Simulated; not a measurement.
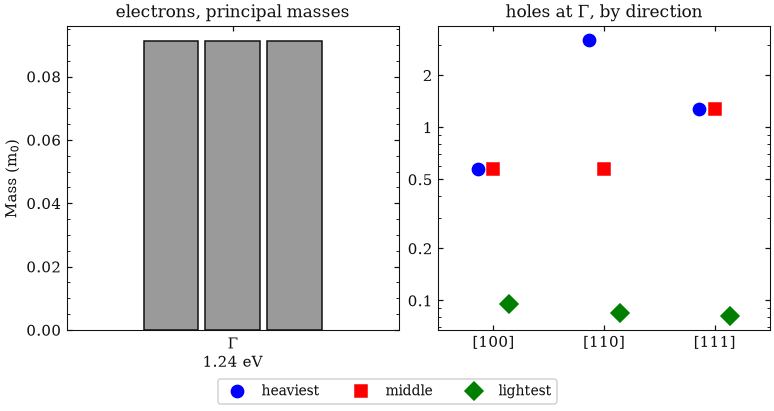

Effective masses at the band extrema of zincblende ZnSe, space group F-43m (No. 216), 2 atoms in the primitive cell, in a cell relaxed beforehand (cubic a = 5.633 Å), in units of the free-electron mass, from finite differences of the levels. Left, the three principal masses of each conduction valley, with its energy above the valence top; right, the masses of the bands that meet at the valence top.

Level of theory: PBEsol, built-in PAW set, no spin polarisation, no spin-orbit coupling, 8×8×8 k mesh, 420 eV cutoff, fixed occupations.

What are the masses of the lowest valley?

It lies at Γ, 1.24 eV above the valence top, and is isotropic with m* = 0.0913.

How do the hole masses depend on direction?

Along [100] 0.578, 0.578 and 0.0959; along [110] 3.18, 0.578 and 0.0845; along [111] 1.27, 1.27 and 0.0812.

Spin-orbit coupling is left out, which matters for Se. The PAW data sets were made with another functional. LDA, GGA and most meta-GGA functionals understate gaps. Without spin-orbit coupling the bands that meet at the top aren't the heavy and light holes of experiment. An understated gap makes light masses too light.

The run behind this (2 atoms in its input) needed 3.7 s (wall time) on one thread of Arm Neoverse V2, with a peak memory of 0.26 GiB. Command: `dft run input.yaml --threads 1 --pin off --max-ram 3072MiB --backend cpu --events-out ev --progress --plain --runs-dir out`. The host was shared with other jobs. The program was a development build.
